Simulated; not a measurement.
Al3GaN4: several calculations on one system

## 1. Relaxation

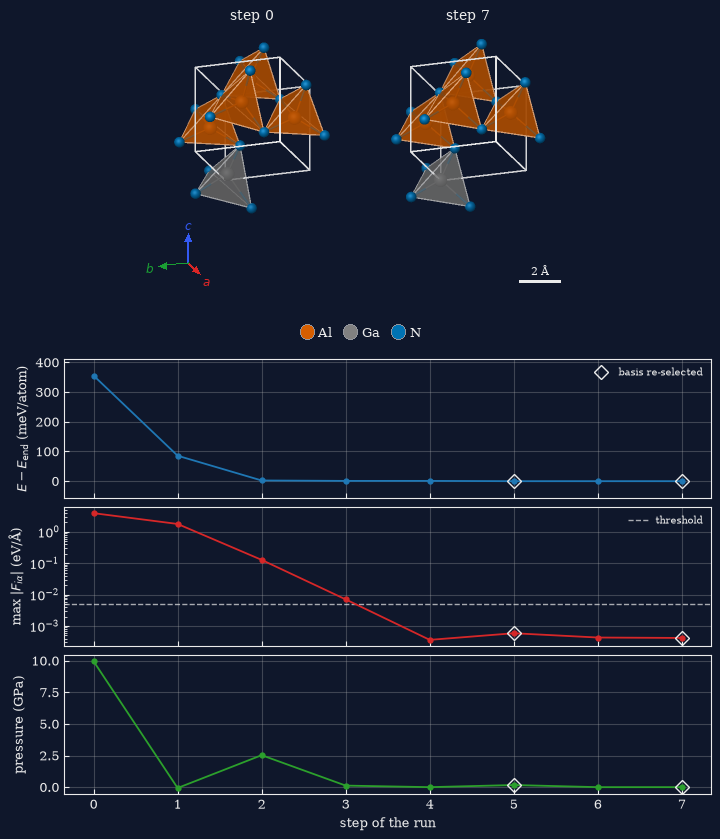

First and last geometry of a relaxation of crystalline Al₃GaN₄ (set up in P1), with the history of the run. Style: polyhedral. Shown: the cell of the calculation, from a free direction.

Case: cure: more steps.

These are results of DFT PBE, scalar-relativistic, plane waves, PAW, not measurements. Set-up: plane-wave cutoff 420 eV; k-point mesh 6 × 6 × 6; occupations gaussian; smearing width 0.02 eV; no spin polarisation; cell and atoms relaxed; force threshold 0.005 eV/Å; at most 100 steps.

Question: Did the run converge, and what did it change?

Answer: It converged. The largest move relative to the cell is that of the Ga atom, 0.32 Å roughly along [1 1 −2]. By element the largest moves are Ga 0.32 Å, Al 0.29 Å, N 0.25 Å. The drawn cell changes as follows: a = b = c 4.401 → 4.439 Å (+0.8 %); the volume changes by +2.6 %. Near-neighbour distances that change, for instance: Al–N 2.164 → 1.907 Å, Al–N 2.093 → 1.907 Å, Al–N 1.730 → 1.907 Å, Ga–N 1.802 → 1.968 Å. Among the angles between lasting bonds that change: N–Al–N 90.5° → 110.8°, Al–N–Ga 127.9° → 108.2°, Al–N–Ga 125.6° → 108.2°. The space group (tolerance 0.01 Å) goes from P1 (No. 1) to P-43m (No. 215). The energy falls by 356 meV per atom in 5 accepted moves (7 points after the start). The largest force component goes from 3.9 to 0.00042 eV/Å. Pressure: 9.96 GPa at the start and 0.00 GPa at the end. The SCF was repeated twice at an unchanged geometry on a basis and grid sized afresh for the cell, which shifted the energy by 1.0 meV per atom at most.

## 2. Relaxation

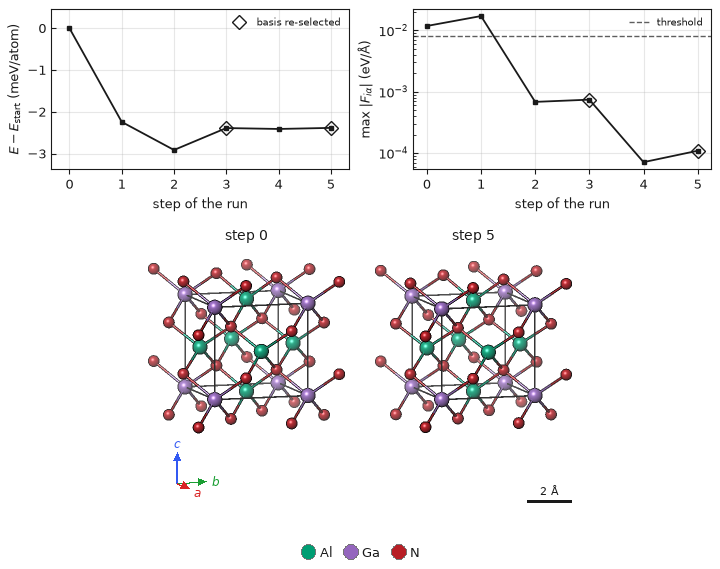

First and last geometry of a relaxation of a crystal of Al₃GaN₄ (set up in P-42m), with the history of the run. The picture is a ball-and-stick view of the cell of the calculation, seen slightly off an axis.

Case: biaxial strain in the a-b plane of +3.0 %; c and atoms relaxed.

These are results of an electronic-structure code, DFT PBEsol, scalar-relativistic, plane waves, PAW, not measurements.

The input:
```yaml
crystal:
  lattice:
    - [4.539204683, 0.0, 0.0]
    - [0.0, 4.539204683, 0.0]
    - [0.0, 0.0, 4.3276689307]
  atoms:
    - { symbol: Al, position: [0.5, 0.5, 0.0] }
    - { symbol: Al, position: [0.5, 0.0, 0.5] }
    - { symbol: Al, position: [0.0, 0.5, 0.5] }
    - { symbol: Ga, position: [0.0, 0.0, 0.0] }
    - { symbol: "N", position: [0.7448477987, 0.7448477987, 0.255545314] }
    - { symbol: "N", position: [0.7448477987, 0.2551522013, 0.744454686] }
    - { symbol: "N", position: [0.2551522013, 0.7448477987, 0.744454686] }
    - { symbol: "N", position: [0.2551522013, 0.2551522013, 0.255545314] }
basis:
  ecutwfc: 420
kpoints:
  mp_grid: { grid: [6, 6, 6] }
hamiltonian:
  xc: pbesol
scf:
  occupations: { method: gaussian, width: 0.02 }
output:
  forces: true
  stress: true
  eigenvalues: true
relax:
  adjacent_minimum: "off"
  f_tol: 0.008
  max_steps: 40
  cell: { stress_tol: 0.015, fix: [a, b, gamma] }
```

Launched with:
```bash
dft run input.yaml --threads 2 --pin off --max-ram 5120MiB --backend cpu --events-out ev --progress --plain --runs-dir out
```

What do the curves and the structures tell?

It converged. The atoms keep their places relative to the cell (all moves are under 0.005 Å). The drawn cell changes as follows: a = b unchanged at 4.539 Å, c 4.328 → 4.252 Å (−1.7 %); the volume changes by −1.7 %. Near-neighbour distances that change, for instance: Ga4–N5 1.976 → 1.966 Å, Al1–N5 1.922 → 1.912 Å. Over 3 accepted moves (5 points after the start) the energy falls by 2.4 meV per atom. Largest force component: 0.012 eV/Å at the start, 0.00011 eV/Å at the end. Pressure: −7.58 GPa at the start and −4.69 GPa at the end. The SCF was repeated twice at an unchanged geometry on a basis and grid sized afresh for the cell, which shifted the energy by 0.5 meV per atom at most.

| step | E − E(0), meV/atom | largest force component, eV/Å | pressure, GPa | volume, Å³/atom | note |
| --- | --- | --- | --- | --- | --- |
| 0 | 0.00 | 0.0118 | -7.58 | 11.146 |  |
| 1 | -2.24 | 0.0172 | -5.95 | 11.037 |  |
| 2 | -2.91 | 0.0007 | -4.70 | 10.957 |  |
| 3 | -2.39 | 0.0007 | -4.78 | 10.957 | same geometry, new basis |
| 4 | -2.41 | 0.0001 | -4.69 | 10.951 |  |
| 5 | -2.38 | 0.0001 | -4.69 | 10.951 | same geometry, new basis |

## 3. A change

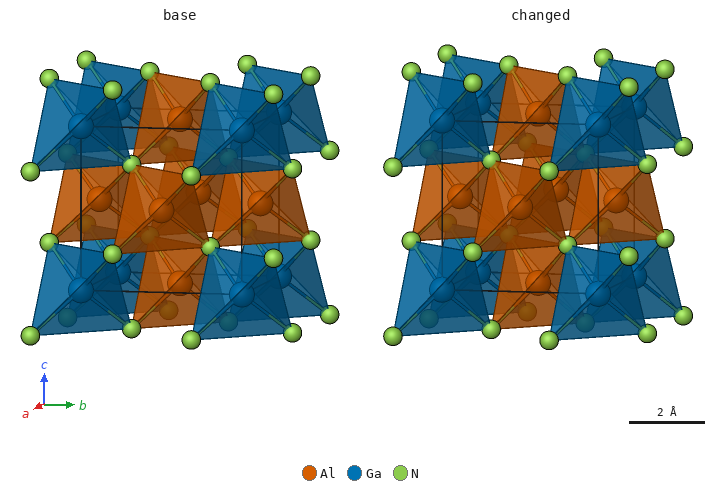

Left: crystalline Al₃GaN₄ (set up in P-43m). Right: the same structure after one change, at the same scale. The picture is a polyhedral view of the cell of the calculation, seen slightly off an axis.

Method: DFT PBEsol, scalar-relativistic, plane waves, PAW. Settings: plane-wave cutoff 420 eV; k-point mesh 6 × 6 × 6; occupations gaussian; smearing width 0.02 eV; no spin polarisation.

Q: What was changed?

A: Biaxial strain in the a–b plane, −3.0 %, is applied. The c axis and the atoms are relaxed.

Q: How do the computed properties respond?

A: The drawn cell changes as follows: a = b 4.407 → 4.275 Å (−3.0 %), c 4.407 → 4.543 Å (+3.1 %); the volume changes by −3.0 %. No atom moves by more than 0.005 Å relative to the cell. Among the bonded contacts that change: Ga–N 1.949 → 1.931 Å, Al–N 1.895 → 1.877 Å. The space group (tolerance 0.01 Å) goes from P-43m (No. 215) to P-42m (No. 111). The energy rises by 17.6 meV per atom. The pressure goes from 0.0 to 6.1 GPa. The principal stresses (compression positive) are 0.0 GPa along c and 9.2 GPa across it.

## 4. Series

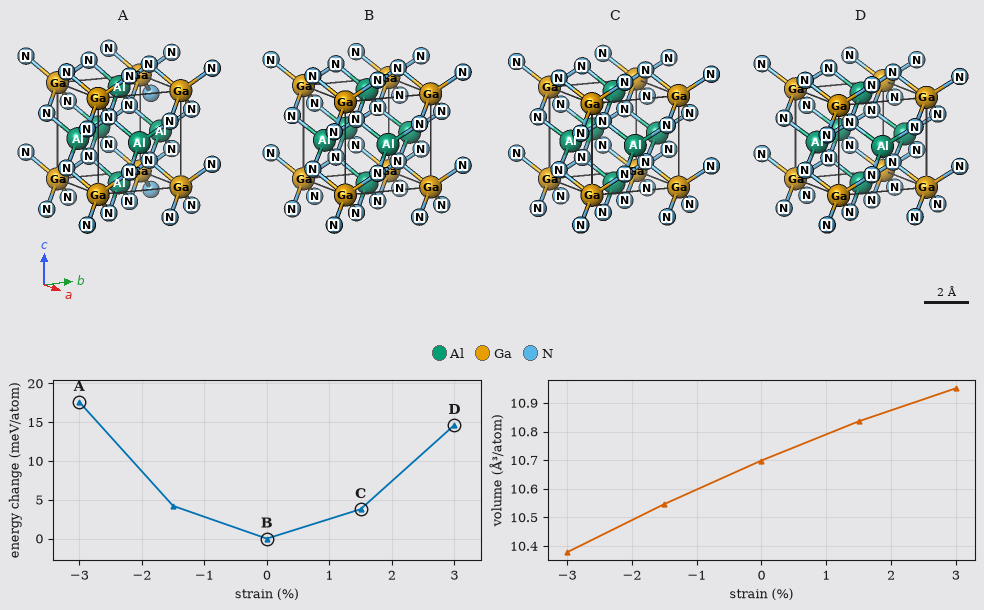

Members of a series of calculations on solid Al3GaN4 (set up in P-43m), marked on the first curve. Style: ball-and-stick. Shown: the cell of the calculation, from a free direction.

Level of theory: DFT PBEsol, scalar-relativistic, plane waves, PAW. (plane-wave cutoff 420 eV; k-point mesh 6 × 6 × 6; occupations gaussian; smearing width 0.02 eV; no spin polarisation)

Q: Which kind of strain is it, and how does the structure respond?

A: Biaxial strain in the a–b plane, c and atoms relaxed. A (strain −3.0 %): energy change 17.6 meV/atom, volume 10.38 Å³ per atom. B (strain 0.0 %): energy change 0.0 meV/atom, volume 10.70 Å³ per atom. C (strain 1.5 %): energy change 3.8 meV/atom, volume 10.84 Å³ per atom. D (strain 3.0 %): energy change 14.6 meV/atom, volume 10.95 Å³ per atom. The rest compares A with D. The volume changes by +5.5 %, with a = b 4.275 → 4.539 Å (+6.2 %), c 4.543 → 4.252 Å (−6.4 %). Near-neighbour distances before and after: Ga–N 1.931 → 1.965 Å, Al–N 1.878 → 1.912 Å.

Wall-clock times with 8 atoms in the input, where recorded: PBEsol single point, 3.3 s on 2 threads of Arm Neoverse V1; PBEsol cell relaxation (4 runs), 26 to 31 s each on 2 threads of Intel Xeon at 2.7 GHz; PBE cell relaxation, 3.6 min on 2 threads of Intel Xeon at 2.5 GHz (Skylake/Cascade Lake). Each time covers all that its run computed. The hosts were shared, so the times are rough. The program was a development build.
